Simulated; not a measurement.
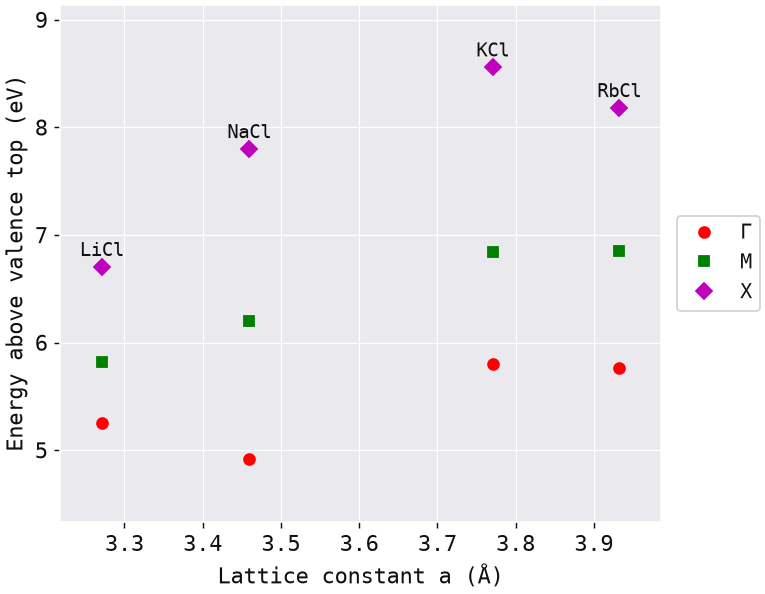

Lowest conduction level at each named k point, counted from the valence-band top at M, for four CsCl-type crystals against the lattice constant, each in a cell relaxed with r2SCAN. All by the program with r2SCAN, without spin-orbit coupling, no moments; potentials: built-in PAW set.

### How does the value at Γ change from Li to Rb?

LiCl 5.25, NaCl 4.92, KCl 5.80 and RbCl 5.76 eV: it doesn't move in one direction down the group.

### With the valence top at M, which of these have their lowest conduction level there too?

Not one of them; LiCl has it at Γ, NaCl has it at Γ, KCl has it at Γ and RbCl has it at Γ.

```
compound  a (Å)  k mesh  Γ (eV)  M (eV)  X (eV)
    LiCl  3.271   8×8×8    5.25    5.82    6.70
    NaCl  3.460   8×8×8    4.92    6.20    7.80
     KCl  3.771   8×8×8    5.80    6.84    8.56
    RbCl  3.932   6×6×6    5.76    6.85    8.18
```

The PAW data sets were made with another functional. LDA, GGA and most meta-GGA functionals understate gaps. The usual form of LiCl is rocksalt. The usual form of NaCl is rocksalt. The usual form of KCl is rocksalt. The usual form of RbCl is rocksalt.

Cost: 4 timed runs behind this (r2SCAN single point; inputs of 2 atoms) took 1.3 to 6.3 s of wall time each, on 2 to 4 threads of Arm Neoverse V1 (where recorded). Some hosts were shared, so the times are rough. The program was a development build.
